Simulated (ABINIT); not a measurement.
# GaP: single-point calculation

The run: single-point calculation of GaP (F-43m, 2 atoms in the cell). Method and program: Kohn-Sham DFT of a periodic cell, PBEsol, JTH PAW PBE v2.0, no spin polarisation (ABINIT 10.8.3).

The structure derives from an entry of the Crystallography Open Database.

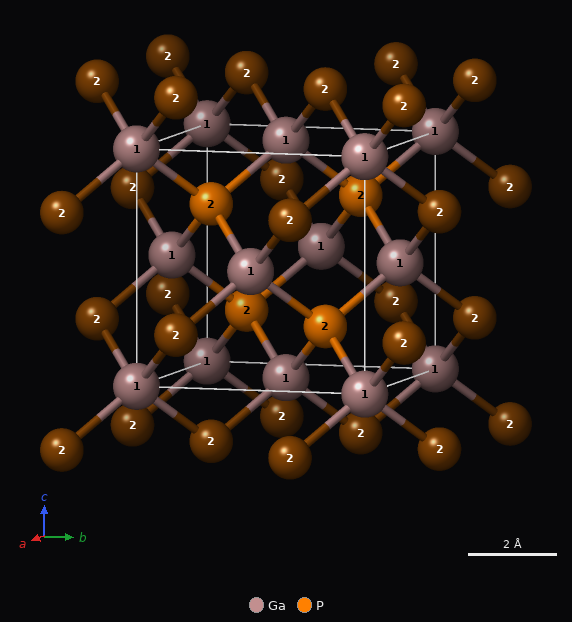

Fig. 1: The input geometry (ball-and-stick view of the cell 4 times as large as that of the calculation, set on its symmetry axes, seen slightly off an axis; neighbours outside the cell are drawn fainter; atoms are numbered from 1 in the order of the input).

## Key numbers

| quantity | value |
| --- | --- |
| outcome | converged |
| space group (tolerance 0.01 Å) | F-43m (216) |
| electrons treated | 18 |
| free energy | −2333.2436 eV |
| Fermi energy | 5.785 eV |
| gap on the k-point mesh | 1.47 eV |
| pressure | −0.32 GPa |
| largest force (length of the vector) | under 0.001 eV/Å |
| hardware | 1 thread of Arm Neoverse V1, 24 GiB of memory available, shared host |
| wall time | 10 s |
| peak memory | 0.11 GiB |

## Input
```
pp_dirpath "./"
pseudos "Ga.GGA_PBE-JTH.xml, P.GGA_PBE-JTH.xml"

acell 3*1.0 Angstrom
rprim
     0.0000000000     2.7252500000     2.7252500000
     2.7252500000     0.0000000000     2.7252500000
     2.7252500000     2.7252500000     0.0000000000
ntypat 2
znucl 31 15
natom 2
typat 1 2
xred
     0.0000000000     0.0000000000     0.0000000000
     0.7500000000     0.7500000000     0.7500000000

ecut 20.0
pawecutdg 40.0

kptopt 1
ngkpt 5 5 5
nshiftk 1
shiftk 0.0 0.0 0.0

ixc -116133

nband 13
occopt 3
tsmear 0.05 eV

nstep 100
tolvrs 1.0e-9

iomode 3
prtwf 0
prtden 0
prteig 0
prtebands 0
prtvol 2
```

Launch command:
```bash
abinit run.abi > log 2>&1
```

## The program's output
```
.Version 10.8.3 of ABINIT
 Symmetries : space group F-4 3 m (#216); Bravais cF (face-center cubic)
================================================================================
 Values of the parameters that define the memory need of the present run
     intxc =       0    ionmov =       0      iscf =      17    lmnmax =      18
     lnmax =       6     mgfft =      30  mpssoang =       3    mqgrid =    3001
     natom =       2  nloc_mem =       2    nspden =       1   nspinor =       1
    nsppol =       1      nsym =      24    n1xccc =       1    ntypat =       2
    occopt =       3   xclevel =       2
       mpw =        1175          nfft =       27000          nkpt =          10
 PAW method is used; the additional fine FFT grid is defined by:
   mgfftf=        45    nfftf =     91125
================================================================================
================================================================================

--------------------------------------------------------------------------------
------------- Echo of variables that govern the present computation ------------
--------------------------------------------------------------------------------
 -outvars: echo values of preprocessed input variables --------
            acell      1.8897261259E+00  1.8897261259E+00  1.8897261259E+00 Bohr
              amu      6.97230000E+01  3.09737620E+01
             ecut      2.00000000E+01 Hartree
              ixc     -116133
         kptrlatt        5    0    0      0    5    0      0    0    5
          kptrlen      3.64158304E+01
            natom           2
            nband          13
            ngfft          30      30      30
          ngfftdg          45      45      45
             nkpt          10
            nstep         100
             nsym          24
           ntypat           2
           occopt           3
        pawecutdg      4.00000000E+01 Hartree
         pawxcdev           0
           prtden           0
        prtebands           0
           prteig           0
           prtvol           2
            prtwf           0
            rprim      0.0000000000E+00  2.7252500000E+00  2.7252500000E+00
                       2.7252500000E+00  0.0000000000E+00  2.7252500000E+00
                       2.7252500000E+00  2.7252500000E+00  0.0000000000E+00
          spgroup         216
           tolvrs      1.00000000E-09
           tsmear      1.83746611E-03 Hartree
            typat      1  2
           useylm           1
           xangst      0.0000000000E+00  0.0000000000E+00  0.0000000000E+00
                       4.0878750000E+00  4.0878750000E+00  4.0878750000E+00
            xcart      0.0000000000E+00  0.0000000000E+00  0.0000000000E+00
                       7.7249641869E+00  7.7249641869E+00  7.7249641869E+00
             xred      0.0000000000E+00  0.0000000000E+00  0.0000000000E+00
                       7.5000000000E-01  7.5000000000E-01  7.5000000000E-01
            znucl       31.00000   15.00000

================================================================================

 chkinp: Checking input parameters for consistency.

================================================================================
== DATASET  1 ==================================================================

--- !DatasetInfo
iteration_state: {dtset: 1, }
dimensions: {natom: 2, nkpt: 10, mband: 13, nsppol: 1, nspinor: 1, nspden: 1, mpw: 1175, }
cutoff_energies: {ecut:  20.0, pawecutdg:  40.0, }
electrons: {nelect:   1.80000000E+01, charge:   0.00000000E+00, occopt:   3.00000000E+00, tsmear:   1.83746611E-03, }
meta: {optdriver: 0, ionmov: 0, optcell: 0, iscf: 17, paral_kgb: 0, }
...

 Real(R)+Recip(G) space primitive vectors, cartesian coordinates (Bohr,Bohr^-1):
 R(1)=  0.0000000  5.1499761  5.1499761  G(1)= -0.0970878  0.0970878  0.0970878
 R(2)=  5.1499761  0.0000000  5.1499761  G(2)=  0.0970878 -0.0970878  0.0970878
 R(3)=  5.1499761  5.1499761  0.0000000  G(3)=  0.0970878  0.0970878 -0.0970878
 Unit cell volume ucvol=  2.7317795E+02 bohr^3
 Angles (23,13,12)=  6.00000000E+01  6.00000000E+01  6.00000000E+01 degrees

 Coarse grid specifications (used for wave-functions):

 getcut: wavevector=  0.0000  0.0000  0.0000  ngfft=  30  30  30
         ecut(hartree)=     20.000   => boxcut(ratio)=   2.04834

 Fine grid specifications (used for densities):

 getcut: wavevector=  0.0000  0.0000  0.0000  ngfft=  45  45  45
         ecut(hartree)=     40.000   => boxcut(ratio)=   2.12196

--- Pseudopotential description ------------------------------------------------
- pspini: atom type   1  psp file is ./Ga.GGA_PBE-JTH.xml
 Pseudopotential format is: paw10
 basis_size (lnmax)=  6 (lmn_size= 18), orbitals=   0   0   1   1   2   2
 Spheres core radius: rc_sph= 2.10359248
 Shapefunction is BESSEL type: shapef(r,l)=aa(1,l)*jl(q(1,l)*r)+aa(2,l)*jl(q(2,l)*r)
 Radius for shape functions =  1.80829011
 Compensation charge density is not taken into account in XC energy/potential

- pspini: atom type   2  psp file is ./P.GGA_PBE-JTH.xml
 Pseudopotential format is: paw10
 basis_size (lnmax)=  4 (lmn_size=  8), orbitals=   0   0   1   1
 Spheres core radius: rc_sph= 1.60765221
 Shapefunction is SIN type: shapef(r)=[sin(pi*r/rshp)/(pi*r/rshp)]**2
 Radius for shape functions =  1.60765221
 Compensation charge density is not taken into account in XC energy/potential

   4.33120550E+02                                ecore*ucvol(ha*bohr**3)
--------------------------------------------------------------------------------

================================================================================

--- !BeginCycle
iteration_state: {dtset: 1, }
solver: {iscf: 17, nstep: 100, nline: 4, wfoptalg: 10, }
tolerances: {tolvrs: 1.00E-09, }
...

     iter   Etot(hartree)      deltaE(h)  residm     nres2
 ETOT  1  -85.691924733170    -8.569E+01 5.823E-02 3.875E+00
 ETOT  2  -85.745616255538    -5.369E-02 2.767E-03 4.458E-01
 ETOT  3  -85.745111915034     5.043E-04 1.666E-04 4.522E-02
 ETOT  4  -85.745100737521     1.118E-05 1.397E-04 5.577E-03
 ETOT  5  -85.745107330910    -6.593E-06 6.631E-06 1.176E-03
 ETOT  6  -85.745120238556    -1.291E-05 5.452E-06 6.547E-05
 ETOT  7  -85.745120176688     6.187E-08 1.920E-07 4.845E-06
 ETOT  8  -85.745120215946    -3.926E-08 1.676E-07 1.254E-07
 ETOT  9  -85.745120216522    -5.762E-10 5.868E-09 9.168E-09
 ETOT 10  -85.745120216638    -1.153E-10 5.415E-09 8.988E-10

 At SCF step   10       nres2   =  8.99E-10 < tolvrs=  1.00E-09 =>converged.

 Cartesian components of stress tensor (hartree/bohr^3)
  sigma(1 1)=  1.07067527E-05  sigma(3 2)=  0.00000000E+00
  sigma(2 2)=  1.07067527E-05  sigma(3 1)=  0.00000000E+00
  sigma(3 3)=  1.07067527E-05  sigma(2 1)=  0.00000000E+00

--- !ResultsGS
iteration_state: {dtset: 1, }
comment   : Summary of ground state results
lattice_vectors:
- [  0.0000000,   5.1499761,   5.1499761, ]
- [  5.1499761,   0.0000000,   5.1499761, ]
- [  5.1499761,   5.1499761,   0.0000000, ]
lattice_lengths: [   7.28317,    7.28317,    7.28317, ]
lattice_angles: [ 60.000,  60.000,  60.000, ] # degrees, (23, 13, 12)
lattice_volume:   2.7317795E+02
convergence: {deltae: -1.153E-10, res2:  8.988E-10, residm:  5.415E-09, diffor: null, }
etotal    :  -8.57451202E+01
entropy   :   0.00000000E+00
fermie    :   2.12597662E-01
cartesian_stress_tensor: # hartree/bohr^3
- [  1.07067527E-05,   0.00000000E+00,   0.00000000E+00, ]
- [  0.00000000E+00,   1.07067527E-05,   0.00000000E+00, ]
- [  0.00000000E+00,   0.00000000E+00,   1.07067527E-05, ]
pressure_GPa:  -3.1500E-01
xred      :
- [  0.0000E+00,   0.0000E+00,   0.0000E+00, Ga]
- [  7.5000E-01,   7.5000E-01,   7.5000E-01,  P]
cartesian_forces: # hartree/bohr
- [ -1.63389424E-30,  -1.63389424E-30,   4.90168272E-30, ]
- [  1.63389424E-30,   1.63389424E-30,  -4.90168272E-30, ]
force_length_stats: {min:   5.41901414E-30, max:   5.41901414E-30, mean:   5.41901414E-30, }
...

 Integrated electronic density in atomic spheres:
 ------------------------------------------------
 Atom  Sphere_radius  Integrated_density
    1        2.10359         11.07215893
    2        1.60765          1.58180122

================================================================================

 ----iterations are completed or convergence reached----

 Mean square residual over all n,k,spin=   46.288E-12; max=  54.154E-10
   0.0000  0.0000  0.0000    1  3.30722E-12 kpt; spin; max resid(k); each band:
  8.48E-13 7.12E-13 7.31E-13 1.30E-14 1.21E-14 4.14E-13 3.30E-12 3.30E-12
  3.31E-12 2.29E-13 5.42E-13 5.42E-13 5.42E-13
   0.2000  0.0000  0.0000    1  3.57783E-12 kpt; spin; max resid(k); each band:
  1.13E-12 6.79E-13 7.18E-13 7.66E-14 5.08E-14 2.84E-12 2.72E-12 3.58E-12
  3.58E-12 6.92E-13 1.14E-12 1.14E-12 8.80E-13
   0.4000  0.0000  0.0000    1  4.84377E-12 kpt; spin; max resid(k); each band:
  1.51E-12 6.53E-13 6.82E-13 1.24E-13 1.23E-13 4.84E-12 1.40E-12 1.44E-12
  1.44E-12 2.17E-12 2.50E-12 2.50E-12 2.05E-12
   0.2000  0.2000  0.0000    1  6.32824E-12 kpt; spin; max resid(k); each band:
  1.11E-12 6.03E-13 6.53E-13 2.50E-13 1.19E-14 2.69E-12 3.17E-12 2.23E-12
  2.23E-12 1.40E-12 1.02E-12 1.47E-12 6.33E-12
   0.4000  0.2000  0.0000    1  3.92608E-12 kpt; spin; max resid(k); each band:
  1.41E-12 6.02E-13 5.46E-13 5.67E-13 9.33E-14 3.93E-12 2.35E-12 1.67E-12
  1.29E-12 2.51E-12 1.81E-12 2.64E-12 1.82E-12
  -0.4000  0.2000  0.0000    1  6.21742E-12 kpt; spin; max resid(k); each band:
  1.38E-12 7.62E-13 5.70E-13 2.50E-13 1.28E-13 6.22E-12 9.32E-13 1.56E-12
  1.21E-12 2.79E-12 2.21E-12 2.62E-12 3.90E-12
  -0.2000  0.2000  0.0000    1  3.58461E-12 kpt; spin; max resid(k); each band:
  1.12E-12 6.08E-13 7.41E-13 1.09E-13 2.37E-13 3.58E-12 2.79E-12 1.51E-12
  1.70E-12 1.74E-12 1.78E-12 1.54E-12 2.27E-12
   0.4000  0.4000  0.0000    1  5.41539E-09 kpt; spin; max resid(k); each band:
  1.76E-12 3.36E-13 2.70E-13 5.54E-13 8.38E-15 6.46E-12 2.62E-12 6.86E-13
  6.86E-13 2.65E-12 3.28E-12 1.74E-12 5.42E-09
  -0.4000  0.4000  0.0000    1  1.63417E-10 kpt; spin; max resid(k); each band:
  1.63E-12 2.53E-13 2.87E-13 5.51E-13 4.79E-14 5.82E-12 1.22E-12 8.14E-13
  7.66E-13 3.03E-12 2.68E-12 1.04E-10 1.63E-10
  -0.4000  0.4000  0.2000    1  1.31909E-10 kpt; spin; max resid(k); each band:
  1.49E-12 5.86E-13 2.15E-13 5.91E-13 1.35E-13 6.03E-12 1.69E-12 1.06E-12
  1.14E-12 3.22E-12 2.30E-12 1.86E-12 1.32E-10
 reduced coordinates (array xred) for    2 atoms
       0.000000000000      0.000000000000      0.000000000000
       0.750000000000      0.750000000000      0.750000000000
 rms dE/dt=  2.3800E-29; max dE/dt=  3.3658E-29; dE/dt below (all hartree)
    1      -0.000000000000     -0.000000000000      0.000000000000
    2       0.000000000000      0.000000000000      0.000000000000

 cartesian coordinates (angstrom) at end:
    1      0.00000000000000     0.00000000000000     0.00000000000000
    2      4.08787500000000     4.08787500000000     4.08787500000000

 cartesian forces (hartree/bohr) at end:
    1     -0.00000000000000    -0.00000000000000     0.00000000000000
    2      0.00000000000000     0.00000000000000    -0.00000000000000
 frms,max,avg= 3.1286693E-30 4.9016827E-30   0.000E+00  0.000E+00  0.000E+00 h/b

 cartesian forces (eV/Angstrom) at end:
    1     -0.00000000000000    -0.00000000000000     0.00000000000000
    2      0.00000000000000     0.00000000000000    -0.00000000000000
 frms,max,avg= 1.6088264E-28 2.5205466E-28   0.000E+00  0.000E+00  0.000E+00 e/A
 length scales=  1.889726125908  1.889726125908  1.889726125908 bohr
              =  1.000000000000  1.000000000000  1.000000000000 angstroms
 Fermi (or HOMO) energy (hartree) =   0.21260   Average Vxc (hartree)=  -0.34891
 Eigenvalues (hartree) for nkpt=  10  k points:
 kpt#   1, nband= 13, wtk=  0.00800, kpt=  0.0000  0.0000  0.0000 (reduced coord)
  -0.34844   -0.34844   -0.34844   -0.34483   -0.34483   -0.27422    0.18626    0.18626
   0.18626    0.25011    0.32626    0.32626    0.32626
      occupation numbers for kpt#   1
   2.00000    2.00000    2.00000    2.00000    2.00000    2.00000    2.00000    2.00000
   2.00000    0.00000    0.00000    0.00000    0.00000
 kpt#   2, nband= 13, wtk=  0.06400, kpt=  0.2000  0.0000  0.0000 (reduced coord)
  -0.34959   -0.34804   -0.34804   -0.34482   -0.34482   -0.25543    0.07484    0.16796
   0.16796    0.26838    0.35205    0.35205    0.38658
      occupation numbers for kpt#   2
   2.00000    2.00000    2.00000    2.00000    2.00000    2.00000    2.00000    2.00000
   2.00000    0.00000    0.00000    0.00000    0.00000
 kpt#   3, nband= 13, wtk=  0.06400, kpt=  0.4000  0.0000  0.0000 (reduced coord)
  -0.35120   -0.34758   -0.34758   -0.34461   -0.34461   -0.20997   -0.03864    0.14750
   0.14750    0.24717    0.35839    0.35839    0.47962
      occupation numbers for kpt#   3
   2.00000    2.00000    2.00000    2.00000    2.00000    2.00000    2.00000    2.00000
   2.00000    0.00000    0.00000    0.00000    0.00000
 kpt#   4, nband= 13, wtk=  0.04800, kpt=  0.2000  0.2000  0.0000 (reduced coord)
  -0.35025   -0.34763   -0.34763   -0.34523   -0.34456   -0.24919    0.08140    0.13820
   0.13820    0.27540    0.32715    0.40192    0.40192
      occupation numbers for kpt#   4
   2.00000    2.00000    2.00000    2.00000    2.00000    2.00000    2.00000    2.00000
   2.00000    0.00000    0.00000    0.00000    0.00000
 kpt#   5, nband= 13, wtk=  0.19200, kpt=  0.4000  0.2000  0.0000 (reduced coord)
  -0.35141   -0.34722   -0.34704   -0.34533   -0.34438   -0.21092   -0.00819    0.09701
   0.11858    0.28011    0.34832    0.40105    0.42574
      occupation numbers for kpt#   5
   2.00000    2.00000    2.00000    2.00000    2.00000    2.00000    2.00000    2.00000
   2.00000    0.00000    0.00000    0.00000    0.00000
 kpt#   6, nband= 13, wtk=  0.19200, kpt= -0.4000  0.2000  0.0000 (reduced coord)
  -0.35161   -0.34730   -0.34701   -0.34491   -0.34462   -0.18593   -0.05013    0.06780
   0.12777    0.28662    0.36866    0.40429    0.47338
      occupation numbers for kpt#   6
   2.00000    2.00000    2.00000    2.00000    2.00000    2.00000    2.00000    2.00000
   2.00000    0.00000    0.00000    0.00000    0.00000
 kpt#   7, nband= 13, wtk=  0.09600, kpt= -0.2000  0.2000  0.0000 (reduced coord)
  -0.35072   -0.34756   -0.34754   -0.34497   -0.34468   -0.22671    0.01933    0.08672
   0.15783    0.30509    0.37192    0.37304    0.39815
      occupation numbers for kpt#   7
   2.00000    2.00000    2.00000    2.00000    2.00000    2.00000    2.00000    2.00000
   2.00000    0.00000    0.00000    0.00000    0.00000
 kpt#   8, nband= 13, wtk=  0.04800, kpt=  0.4000  0.4000  0.0000 (reduced coord)
  -0.35245   -0.34625   -0.34625   -0.34604   -0.34410   -0.18526   -0.03576    0.09250
   0.09250    0.24027    0.26664    0.52868    0.52868
      occupation numbers for kpt#   8
   2.00000    2.00000    2.00000    2.00000    2.00000    2.00000    2.00000    2.00000
   2.00000    0.00000    0.00000    0.00000    0.00000
 kpt#   9, nband= 13, wtk=  0.09600, kpt= -0.4000  0.4000  0.0000 (reduced coord)
  -0.35236   -0.34657   -0.34623   -0.34572   -0.34427   -0.16329   -0.05933    0.04726
   0.09664    0.25596    0.32734    0.50396    0.50776
      occupation numbers for kpt#   9
   2.00000    2.00000    2.00000    2.00000    2.00000    2.00000    2.00000    2.00000
   2.00000    0.00000    0.00000    0.00000    0.00000
 kpt#  10, nband= 13, wtk=  0.19200, kpt= -0.4000  0.4000  0.2000 (reduced coord)
  -0.35193   -0.34706   -0.34642   -0.34539   -0.34447   -0.17456   -0.04426    0.05023
   0.08588    0.33173    0.34943    0.37978    0.49546
      occupation numbers for kpt#  10
   2.00000    2.00000    2.00000    2.00000    2.00000    2.00000    2.00000    2.00000
   2.00000    0.00000    0.00000    0.00000    0.00000
 Total charge density [el/Bohr^3]
)     Maximum=    2.9368E+00  at reduced coord.    0.0000    0.0000    0.0000
)Next maximum=    2.8428E+00  at reduced coord.    0.0000    0.0222    0.9778
)     Minimum=   -1.5103E-02  at reduced coord.    0.7556    0.7556    0.7333
)Next minimum=   -1.5103E-02  at reduced coord.    0.7556    0.7333    0.7556
   Integrated=    1.8000E+01

--- !EnergyTerms
iteration_state     : {dtset: 1, }
comment             : Components of total free energy in Hartree
kinetic             :  7.45096514093383E+00
hartree             :  2.76954851953362E+01
xc                  : -3.85028345259982E+00
Ewald energy        : -4.82388119106609E+01
psp_core            :  1.58548868667935E+00
local_psp           : -7.21143383327828E+01
PAW spherical_terms :  1.72637627362623E+00
internal            : -8.57451183994679E+01
'-kT*entropy'       : -1.65562225558406E-09
total_energy        : -8.57451184011236E+01
total_energy_eV     : -2.33324353552035E+03
...

--- !EnergyTermsDC
iteration_state     : {dtset: 1, }
comment             : '"Double-counting" decomposition of free energy'
band_energy         : -3.48998496645723E+00
Ewald energy        : -4.82388119106609E+01
psp_core            :  1.58548868667935E+00
xc_dc               : -2.70958460500362E+01
PAW spherical_terms : -8.50596597450709E+00
internal            : -8.57451202149821E+01
'-kT*entropy'       : -1.65562225558406E-09
total_energy_dc     : -8.57451202166377E+01
total_energy_dc_eV  : -2.33324358492300E+03
...

--- !EnergyTermsWithPAWCore
iteration_state     : {dtset: 1, }
comment             : 'Components of total free energy, including PAW core contributions'
Total energy        : -2.28413433634472E+03
Total energy DC     : -2.28413433816023E+03
Total energy (eV)   : -6.21544616639837E+04
Total energy DC (eV): -6.21544617133863E+04
...

 Cartesian components of stress tensor (hartree/bohr^3)
  sigma(1 1)=  1.07067527E-05  sigma(3 2)=  0.00000000E+00
  sigma(2 2)=  1.07067527E-05  sigma(3 1)=  0.00000000E+00
  sigma(3 3)=  1.07067527E-05  sigma(2 1)=  0.00000000E+00

-Cartesian components of stress tensor (GPa)         [Pressure= -3.1500E-01 GPa]
- sigma(1 1)=  3.15003539E-01  sigma(3 2)=  0.00000000E+00
- sigma(2 2)=  3.15003539E-01  sigma(3 1)=  0.00000000E+00
- sigma(3 3)=  3.15003539E-01  sigma(2 1)=  0.00000000E+00

== END DATASET(S) ==============================================================
================================================================================

 -outvars: echo values of variables after computation  --------
            acell      1.8897261259E+00  1.8897261259E+00  1.8897261259E+00 Bohr
           etotal     -8.5745120217E+01
            fcart     -1.6338942393E-30 -1.6338942393E-30  4.9016827178E-30
                       1.6338942393E-30  1.6338942393E-30 -4.9016827178E-30
            rprim      0.0000000000E+00  2.7252500000E+00  2.7252500000E+00
                       2.7252500000E+00  0.0000000000E+00  2.7252500000E+00
                       2.7252500000E+00  2.7252500000E+00  0.0000000000E+00
           strten      1.0706752661E-05  1.0706752661E-05  1.0706752661E-05
                       0.0000000000E+00  0.0000000000E+00  0.0000000000E+00
           xangst      0.0000000000E+00  0.0000000000E+00  0.0000000000E+00
                       4.0878750000E+00  4.0878750000E+00  4.0878750000E+00
             xred      0.0000000000E+00  0.0000000000E+00  0.0000000000E+00
                       7.5000000000E-01  7.5000000000E-01  7.5000000000E-01
 Calculation completed.
```
